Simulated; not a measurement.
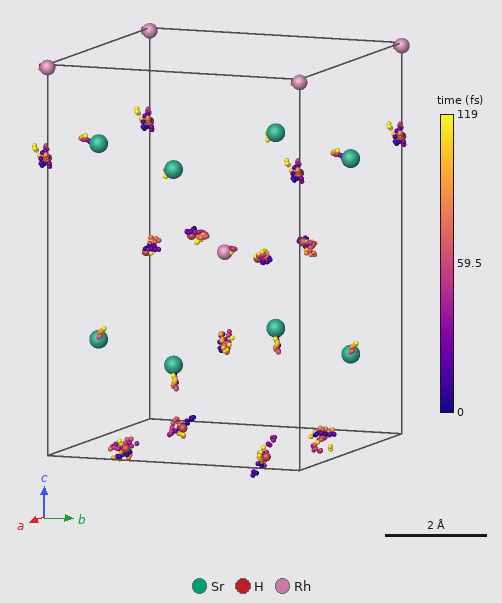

Molecular dynamics of a 16-atom cell of Sr$_{2}$H$_{5}$Rh (set up in I4mm), 119 fs long. Dots mark each atom's position at evenly spaced times, coloured by time; spheres stand at the starting positions. Seen slightly off an axis in the simulation cell.

Method: DFT PBE, scalar-relativistic, plane waves, PAW. Settings: plane-wave cutoff 420 eV; k-point mesh 2 × 2 × 2; Fermi-Dirac smearing 0.103 eV; volume 1.04 times that of the reference cell; constant energy (NVE); velocities drawn for 1200 K; time step 1 fs.

What do the traces tell about the motion?

In the second half of the run the atoms are, in the root-mean-square, this far from where they began (common drift taken out): Sr 0.35 Å, H 0.25 Å, Rh 0.18 Å. The run lasts only 119 fs, too short to tell vibration from diffusion. Over the second half the temperature averages 540 K (spread ±128 K). The potential energy still changes at the end, so equilibrium isn't shown. The potential energy in the second half lies on average 80.4 meV per atom above the first frame. The mean pressure there is 1.1 GPa. The time step of 1 fs is long for the fastest vibrations here (lightest element hydrogen).

The run took roughly 4 core-minutes on a shared host.
